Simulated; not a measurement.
System: Cs₂ZrI₆.

Space group Fm-3m. The cell comes from a database of computed structures, not from a measurement.

```
CELL_PARAMETERS angstrom
11.78595 0.00000 0.00000
0.00000 11.78595 0.00000
0.00000 0.00000 11.78595
ATOMIC_POSITIONS crystal
Cs 0.25000 0.25000 0.25000
Cs 0.75000 0.75000 0.25000
Cs 0.75000 0.25000 0.75000
Cs 0.25000 0.75000 0.75000
Cs 0.75000 0.25000 0.25000
Cs 0.25000 0.75000 0.25000
Cs 0.25000 0.25000 0.75000
Cs 0.75000 0.75000 0.75000
Zr 0.00000 0.00000 0.00000
Zr 0.50000 0.50000 0.00000
Zr 0.50000 0.00000 0.50000
Zr 0.00000 0.50000 0.50000
I 0.24405 0.00000 0.00000
I 0.74405 0.50000 0.00000
I 0.74405 0.00000 0.50000
I 0.24405 0.50000 0.50000
I 0.75595 0.00000 0.00000
I 0.25595 0.50000 0.00000
I 0.25595 0.00000 0.50000
I 0.75595 0.50000 0.50000
I 0.00000 0.24405 0.00000
I 0.50000 0.74405 0.00000
I 0.50000 0.24405 0.50000
I 0.00000 0.74405 0.50000
I 0.50000 0.25595 0.00000
I 0.00000 0.75595 0.00000
I 0.00000 0.25595 0.50000
I 0.50000 0.75595 0.50000
I 0.00000 0.00000 0.24405
I 0.50000 0.50000 0.24405
I 0.50000 0.00000 0.74405
I 0.00000 0.50000 0.74405
I 0.50000 0.00000 0.25595
I 0.00000 0.50000 0.25595
I 0.00000 0.00000 0.75595
I 0.50000 0.50000 0.75595
```

All numbers below come from an electronic-structure code, DFT PBE, scalar-relativistic, plane waves, PAW.

**Predict the deformation density (crystal less neutral atoms): where will charge gather?**

I–Zr (2.88 Å): Δρ is +0.09 e/Å³ at the midpoint, with a peak of 0.1 e/Å³ 1.3 Å from I: bond charge of a polar bond.
Over the whole cell, outside the masked cores, the largest gain, 0.1 e/Å³, lies 1.3 Å from an iodine nucleus and 1.6 Å from a zirconium one, and the largest loss lies at the edge of the masked core of Zr.
The rearranged charge, half the integral of |Δρ|, is about 0.16 e an atom.
Bader charges: Cs +0.84, Zr +1.94 and I −0.60 e.

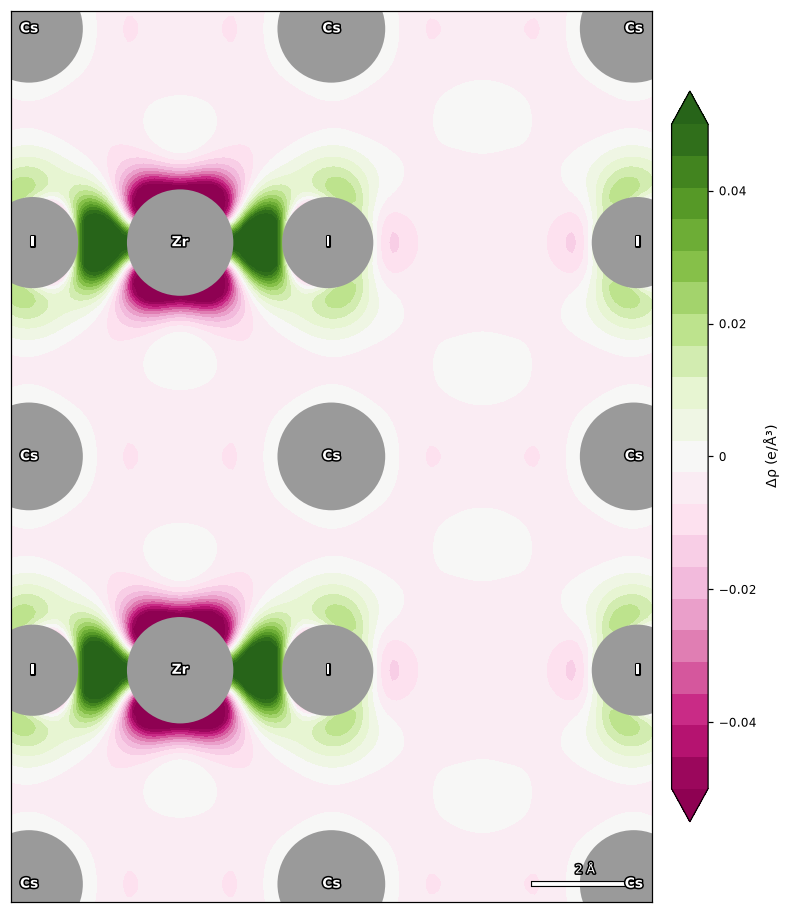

Computed deformation density: a map on the (011) plane of the conventional cell, with grey discs over the atomic cores.

Cores are masked to 1.0 Å (Cs), 1.0 Å (Zr) and 0.9 Å (I).

In a PAW calculation such maps are meaningful between the atoms, not at the nuclei.

Cost of the run: 2.3 min on 1 thread of Arm Neoverse N1, on a shared host, peak memory 0.83 GiB.
